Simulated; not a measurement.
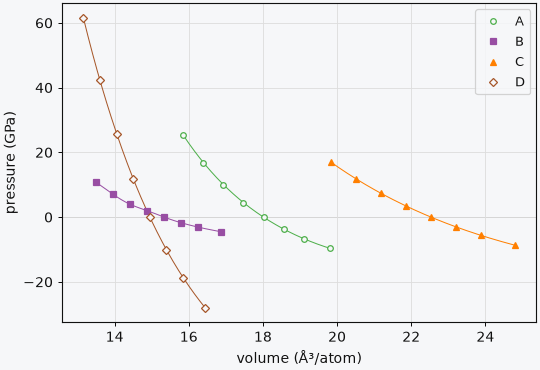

Plotted: pressure against volume, with one curve for each element, for Au, Hf, Re and Zn (all in space group P6_3/mmc (No. 194)). The labels are replaced by letters.

How it was computed, with an electronic-structure code: third-order Birch-Murnaghan fit to density functional energies at scaled volumes of the given relaxed cell, shape and atoms relaxed at each volume (as far as symmetry leaves them free); energies count from the fitted minimum; plane waves with PAW datasets, Γ-centred k mesh. Level: PBE, no spin polarisation.

wave cutoff 420 eV; occupations Gaussian; smearing width 0.1 eV.

Question: Which letter stands for which compound?

Answer: A: Au; B: Zn; C: Hf; D: Re.

Note: far from the equilibrium volume (Re).

Cost: 32 of the runs behind this (inputs of 2 atoms) needed 13 to 60 s of wall time each (median 21 s), on one thread of Arm Neoverse V1 or Arm Neoverse V2. The hosts were shared with other jobs. The program was a development build.
